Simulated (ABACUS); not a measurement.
Ti₃AlC: single-point calculation (part 2 of 2)

Ti₃AlC (P1, 5 atoms in the cell); Kohn-Sham DFT of a periodic cell, PBE, PseudoDojo NC SR 0.4.1 PBE standard, no spin polarisation (ABACUS 3.10.1); cutoff 1142.88 eV, 7×7×7 k-mesh, fermi-dirac of 0.05 eV. The structure derives from a Materials Project entry. It belongs to a series of runs on one base structure; here: atoms moved at random by about 0.05 A.

Geometry of the input (Å; fractional positions):
```
4.1699  0.0000  0.0000
0.0000  4.1699  0.0000
0.0000  0.0000  4.1699
Ti 0.0009  0.4944  0.4954
Ti 0.4978  -0.0057  0.4927
Ti 0.5021  0.5116  -0.0044
Al 0.0123  -0.0068  -0.0111
C  0.4983  0.5035  0.5041
```

**Output, continued**
```
----------------------------------------------------------
 E_KohnSham     -373.0095005980      -5075.0546162666
 E_Harris       -375.1468215761      -5104.1343600241
 E_Fermi        0.9286953566         12.6355485554
----------------------------------------------------------

 PW ALGORITHM --------------- ION=   1  ELEC=   5--------------------------------

 Density error is 0.0105437157859
                          Error Threshold = 0.000244886639237
----------------------------------------------------------
     Energy           Rydberg                 eV
----------------------------------------------------------
 E_KohnSham     -373.0319540055      -5075.3601105486
 E_Harris       -373.6822935590      -5084.2084341105
 E_Fermi        0.9170465416         12.4770582967
----------------------------------------------------------

 PW ALGORITHM --------------- ION=   1  ELEC=   6--------------------------------

 Density error is 0.02783446055
                          Error Threshold = 2.45202692694e-05
----------------------------------------------------------
     Energy           Rydberg                 eV
----------------------------------------------------------
 E_KohnSham     -373.0311847845      -5075.3496447596
 E_Harris       -373.2637773676      -5078.5142292031
 E_Fermi        0.9134223800         12.4277490491
----------------------------------------------------------

 PW ALGORITHM --------------- ION=   1  ELEC=   7--------------------------------

 Density error is 0.00253455361226
                          Error Threshold = 2.45202692694e-05
----------------------------------------------------------
     Energy           Rydberg                 eV
----------------------------------------------------------
 E_KohnSham     -373.0334383393      -5075.3803059459
 E_Harris       -372.9837009526      -5074.7035940839
 E_Fermi        0.9112237324         12.3978349131
----------------------------------------------------------

 PW ALGORITHM --------------- ION=   1  ELEC=   8--------------------------------

 Density error is 9.796787984e-05
                          Error Threshold = 5.89431072619e-06
----------------------------------------------------------
     Energy           Rydberg                 eV
----------------------------------------------------------
 E_KohnSham     -373.0336494466      -5075.3831782086
 E_Harris       -372.9449244215      -5074.1760123111
 E_Fermi        0.9113386047         12.3993978312
----------------------------------------------------------

 PW ALGORITHM --------------- ION=   1  ELEC=   9--------------------------------

 Density error is 0.000219611132321
                          Error Threshold = 2.27832278698e-07
----------------------------------------------------------
     Energy           Rydberg                 eV
----------------------------------------------------------
 E_KohnSham     -373.0337083465      -5075.3839795832
 E_Harris       -373.0468091636      -5075.5622253433
 E_Fermi        0.9118714397         12.4066474234
----------------------------------------------------------

 PW ALGORITHM --------------- ION=   1  ELEC=  10--------------------------------

 Density error is 3.55236604273e-05
                          Error Threshold = 2.27832278698e-07
----------------------------------------------------------
     Energy           Rydberg                 eV
----------------------------------------------------------
 E_KohnSham     -373.0337099186      -5075.3840009717
 E_Harris       -373.0577227300      -5075.7107120322
 E_Fermi        0.9119490613         12.4077035193
----------------------------------------------------------

 PW ALGORITHM --------------- ION=   1  ELEC=  11--------------------------------

 Density error is 9.68392498555e-07
                          Error Threshold = 8.26131637844e-08
----------------------------------------------------------
     Energy           Rydberg                 eV
----------------------------------------------------------
 E_KohnSham     -373.0337134804      -5075.3840494330
 E_Harris       -373.0364041235      -5075.4206575104
 E_Fermi        0.9118149280         12.4058785428
----------------------------------------------------------

 PW ALGORITHM --------------- ION=   1  ELEC=  12--------------------------------

 Density error is 6.35020931907e-08
                          Error Threshold = 2.25207557804e-09
----------------------------------------------------------
     Energy           Rydberg                 eV
----------------------------------------------------------
 E_KohnSham     -373.0337139476      -5075.3840557895
 E_Harris       -373.0355722028      -5075.4093386481
 E_Fermi        0.9118137160         12.4058620518
----------------------------------------------------------

 PW ALGORITHM --------------- ION=   1  ELEC=  13--------------------------------

 Density error is 1.9907431209e-08
                          Error Threshold = 1.4767928649e-10
----------------------------------------------------------
     Energy           Rydberg                 eV
----------------------------------------------------------
 E_KohnSham     -373.0337139538      -5075.3840558743
 E_Harris       -373.0341740162      -5075.3903153433
 E_Fermi        0.9118041593         12.4057320260
----------------------------------------------------------

 PW ALGORITHM --------------- ION=   1  ELEC=  14--------------------------------

 Density error is 9.86167425641e-10
                          Error Threshold = 4.62963516487e-11
----------------------------------------------------------
     Energy           Rydberg                 eV
----------------------------------------------------------
 E_KohnSham     -373.0337139564      -5075.3840559092
 E_KS(sigma->0) -373.0328256814      -5075.3719703084
 E_Harris       -373.0334860027      -5075.3809544402
 E_band         -34.8501755595       -474.1609639091
 E_one_elec     -158.2921989647      -2153.6758548698
 E_Hartree      94.4710784468        1285.3449630817
 E_xc           -58.9375477429       -801.8864754498
 E_Ewald        -250.2732691457      -3405.1425174698
 E_entropy(-TS) -0.0017765499        -0.0241712015
 E_descf        0.0000000000         0.0000000000
 E_exx          0.0000000000         0.0000000000
 E_Fermi        0.9118005387         12.4056827656
----------------------------------------------------------

 charge density convergence is achieved
 final etot is -5075.3840559 eV
 EFERMI = 12.405682766 eV
The vacuum level is 10.909644422 eV

 STATE ENERGY(eV) AND OCCUPATIONS    NSPIN == 1
 1/172 kpoint (Cartesian) = 0.0000 0.0000 0.0000 (1597 pws)
       1       -44.5341     0.00583090
       2       -44.4255     0.00583090
       3       -44.4188     0.00583090
       4       -20.9875     0.00583090
       5       -20.9862     0.00583090
       6       -20.9855     0.00583090
       7       -20.7358     0.00583090
       8       -20.7351     0.00583090
       9       -20.7304     0.00583090
      10       -20.5607     0.00583090
      11       -20.5588     0.00583090
      12       -20.5566     0.00583090
      13       0.548968     0.00583090
      14        5.45403     0.00583090
      15        10.3658     0.00583090
      16        10.3795     0.00583090
      17        10.4523     0.00583090
      18        10.6127     0.00583090
      19        10.6392     0.00583090
      20        10.9114     0.00583090
      21        10.9636     0.00583090
      22        11.0015     0.00583090
      23        13.7355    1.64061e-14
      24        13.7715    7.97988e-15
      25        13.7793    6.83967e-15
      26        14.4453    1.12167e-20
      27        14.4908    4.51668e-21

 2/172 kpoint (Cartesian) = 0.034259 0.0000 0.0000 (1589 pws)
       1       -44.5291      0.0116618
       2       -44.4305      0.0116618
       3       -44.4188      0.0116618
       4       -20.9755      0.0116618
       5       -20.9741      0.0116618
       6       -20.9671      0.0116618
       7       -20.7400      0.0116618
       8       -20.7395      0.0116618
       9       -20.7316      0.0116618
      10       -20.5841      0.0116618
      11       -20.5669      0.0116618
      12       -20.5647      0.0116618
      13       0.682535      0.0116618
      14        5.57802      0.0116618
      15        9.66651      0.0116618
      16        10.2069      0.0116618
      17        10.2625      0.0116618
      18        10.7570      0.0116618
      19        10.7835      0.0116618
      20        10.9605      0.0116618
      21        10.9933      0.0116618
      22        11.0628      0.0116618
      23        13.5372    1.73162e-12
      24        13.6414    2.15670e-13
      25        13.6976    6.99704e-14
      26        13.7285    3.77855e-14
      27        14.5442    3.10375e-21

 3/172 kpoint (Cartesian) = 0.068518 0.0000 0.0000 (1591 pws)
       1       -44.5155      0.0116618
       2       -44.4441      0.0116618
       3       -44.4186      0.0116618
       4       -20.9442      0.0116618
       5       -20.9425      0.0116618
       6       -20.9153      0.0116618
       7       -20.7535      0.0116618
       8       -20.7534      0.0116618
       9       -20.7347      0.0116618
      10       -20.6472      0.0116618
      11       -20.5856      0.0116618
      12       -20.5830      0.0116618
      13        1.01670      0.0116618
      14        5.86115      0.0116618
      15        8.76069      0.0116618
      16        9.91297      0.0116618
      17        9.97298      0.0116618
      18        10.2283      0.0116618
      19        10.9511      0.0116618
      20        10.9625      0.0116618
      21        11.1872      0.0116618
      22        11.2432      0.0116618
      23        13.0721    1.89975e-08
      24        13.3797    4.04324e-11
      25        13.7386    3.08270e-14
      26        13.7518    2.36759e-14
      27        14.5397    3.39699e-21

 4/172 kpoint (Cartesian) = 0.10278 0.0000 0.0000 (1592 pws)
       1       -44.4984      0.0116618
       2       -44.4612      0.0116618
       3       -44.4185      0.0116618
       4       -20.9114      0.0116618
       5       -20.9092      0.0116618
       6       -20.8410      0.0116618
       7       -20.7723      0.0116618
       8       -20.7721      0.0116618
       9       -20.7379      0.0116618
      10       -20.7303      0.0116618
      11       -20.6004      0.0116618
      12       -20.5975      0.0116618
      13        1.33180      0.0116618
      14        6.02439      0.0116618
      15        8.50078      0.0116618
      16        9.21791      0.0116618
      17        9.79830      0.0116618
      18        9.80307      0.0116618
      19        10.8884      0.0116618
      20        10.8955      0.0116618
      21        11.3566      0.0116618
      22        11.7465      0.0116618
      23        13.0586    2.48490e-08
      24        13.1248    6.61329e-09
      25        13.8645    2.48595e-15
      26        13.8819    1.75530e-15
      27        14.2710    7.31947e-19

 5/172 kpoint (Cartesian) = 0.0000 0.034259 0.0000 (1600 pws)
       1       -44.5293      0.0116618
       2       -44.4280      0.0116618
       3       -44.4210      0.0116618
       4       -20.9757      0.0116618
       5       -20.9737      0.0116618
       6       -20.9679      0.0116618
       7       -20.7396      0.0116618
       8       -20.7369      0.0116618
       9       -20.7334      0.0116618
      10       -20.5817      0.0116618
      11       -20.5691      0.0116618
      12       -20.5655      0.0116618
      13       0.682610      0.0116618
      14        5.57813      0.0116618
      15        9.66966      0.0116618
      16        10.2122      0.0116618
      17        10.2580      0.0116618
      18        10.7416      0.0116618
      19        10.7923      0.0116618
      20        10.9498      0.0116618
      21        11.0008      0.0116618
      22        11.0649      0.0116618
      23        13.5706    8.88287e-13
      24        13.6383    2.29145e-13
      25        13.6753    1.09396e-13
      26        13.7142    5.02485e-14
      27        14.5460    2.99525e-21

 6/172 kpoint (Cartesian) = 0.034259 0.034259 0.0000 (1590 pws)
       1       -44.5246      0.0116618
       2       -44.4320      0.0116618
       3       -44.4218      0.0116618
       4       -20.9835      0.0116618
       5       -20.9634      0.0116618
       6       -20.9319      0.0116618
       7       -20.7569      0.0116618
       8       -20.7424      0.0116618
       9       -20.7200      0.0116618
      10       -20.6200      0.0116618
      11       -20.5746      0.0116618
      12       -20.5573      0.0116618
      13       0.815735      0.0116618
      14        5.70235      0.0116618
      15        9.42948      0.0116618
      16        9.81877      0.0116618
      17        10.1127      0.0116618
      18        10.6034      0.0116618
      19        10.7762      0.0116618
      20        10.9491      0.0116618
      21        11.1677      0.0116618
      22        11.2141      0.0116618
      23        13.3795    4.05474e-11
      24        13.4899    4.45977e-12
      25        13.6100    4.03670e-13
      26        13.8933    1.39716e-15
      27        14.2695    7.54962e-19

[... levels at 166 further k points ...]

------------------------------------------------------------------------------------------
 TOTAL-FORCE (eV/Angstrom)
------------------------------------------------------------------------------------------
                       Ti1        -0.1761512957         0.2348886761        -0.1049898933
                       Ti2         0.2084691238         0.8564698430         0.0298465540
                       Ti3        -0.0005959578        -0.6185086465         0.5074324615
                       Al1        -0.3071006692         0.2233724309         0.2065357318
                        C1         0.2753787988        -0.6962223035        -0.6388248539
------------------------------------------------------------------------------------------

----------------------------------------------------------------
 TOTAL-STRESS (KBAR)
----------------------------------------------------------------
        12.1939742060        -1.0519242228         0.1687284396
        -1.0519242228        14.0278492419         0.1842120393
         0.1687284396         0.1842120393        13.0644748808
----------------------------------------------------------------
 TOTAL-PRESSURE: 13.095433 KBAR

 --------------------------------------------
 !FINAL_ETOT_IS -5075.3840559092095646 eV
 --------------------------------------------
```

**Standard output**
```
ABACUS v3.10.1

               Atomic-orbital Based Ab-initio Computation at UStc

%%%%%%%%%%%%%%%%%%%%%%%%%%%%%%%%%%%%%%%%%%%%%%%%%%%%%%%%%%%%%%%%%%%%%%%%%%%%%%%%%%%%%%%%%%%%%%%%%%%%%%%%%
 Warning: the number of valence electrons in pseudopotential > 4 for Ti: [Ar] 3d2 4s2
 Pseudopotentials with additional electrons can yield (more) accurate outcomes, but may be less efficient.
 If you're confident that your chosen pseudopotential is appropriate, you can safely ignore this warning.
%%%%%%%%%%%%%%%%%%%%%%%%%%%%%%%%%%%%%%%%%%%%%%%%%%%%%%%%%%%%%%%%%%%%%%%%%%%%%%%%%%%%%%%%%%%%%%%%%%%%%%%%%

 UNIFORM GRID DIM        : 45 * 45 * 45
 UNIFORM GRID DIM(BIG)   : 45 * 45 * 45
 ---------------------------------------------------------
 Self-consistent calculations for electrons
 ---------------------------------------------------------
 SPIN    KPOINTS         PROCESSORS  THREADS
 1       172             4           4
 ---------------------------------------------------------
 Use plane wave basis
 ---------------------------------------------------------
 ELEMENT NATOM       XC
 Ti      3
 Al      1
 C       1
 ---------------------------------------------------------
 Initial plane wave basis and FFT box
 ---------------------------------------------------------
 -------------------------------------------
 SELF-CONSISTENT :
 -------------------------------------------
 START CHARGE      : atomic
 ITER       ETOT/eV          EDIFF/eV         DRHO     TIME/s
 DA1     -5.06626852e+03   0.00000000e+00   1.3385e+00  20.05
 DA2     -5.06649542e+03  -2.26903863e-01   3.2428e+00  25.25
 DA3     -5.07367938e+03  -7.18396078e+00   1.5623e+00  20.49
 DA4     -5.07505462e+03  -1.37523393e+00   1.0530e-01  15.03
 DA5     -5.07536011e+03  -3.05494282e-01   1.0544e-02  22.19
 DA6     -5.07534964e+03   1.04657891e-02   2.7834e-02  21.45
 DA7     -5.07538031e+03  -3.06611863e-02   2.5346e-03  19.38
 DA8     -5.07538318e+03  -2.87226271e-03   9.7968e-05  16.44
 DA9     -5.07538398e+03  -8.01374533e-04   2.1961e-04  25.66
 DA10    -5.07538400e+03  -2.13885150e-05   3.5524e-05  15.79
 DA11    -5.07538405e+03  -4.84612947e-05   9.6839e-07  17.83
 DA12    -5.07538406e+03  -6.35651767e-06   6.3502e-08  22.84
 DA13    -5.07538406e+03  -8.47996013e-08   1.9907e-08  18.01
 DA14    -5.07538406e+03  -3.49063824e-08   9.8617e-10  19.68
----------------------------------------------------------------
 TOTAL-STRESS (KBAR)
----------------------------------------------------------------
        12.1939742060        -1.0519242228         0.1687284396
        -1.0519242228        14.0278492419         0.1842120393
         0.1687284396         0.1842120393        13.0644748808
----------------------------------------------------------------
 TOTAL-PRESSURE: 13.095433 KBAR
```

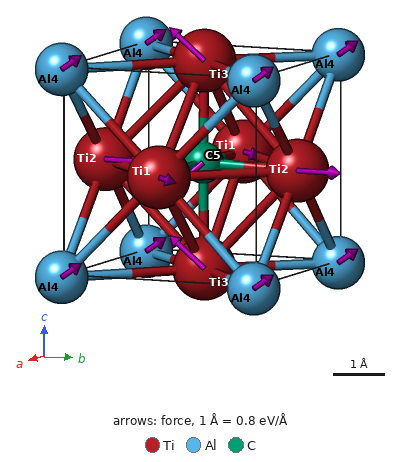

*Forces on the atoms as pink arrows (ball-and-stick view of the cell of the calculation, seen slightly off an axis; atoms are numbered from 1 in the order of the input).*

The largest act on C5 (0.98 eV/Å); Ti2 (0.88 eV/Å); Ti3 (0.80 eV/Å); Al4 (0.43 eV/Å), among others. The geometry is not a stationary point of this energy.

**Summary**

- outcome: converged
- space group (tolerance 0.01 Å): P1 (1)
- electrons treated: 43
- free energy: −5075.3841 eV
- Fermi energy: 12.406 eV
- gap on the k-point mesh: none (metallic)
- pressure: 1.31 GPa
- largest force (length of the vector): 0.984 eV/Å
- wall time: 4.9 min (CPU time 20 min)
- peak memory: 0.8 GiB

Hardware used: 4 MPI ranks of Intel Xeon Platinum 8259CL (Skylake/Cascade Lake). The host was shared with other jobs.
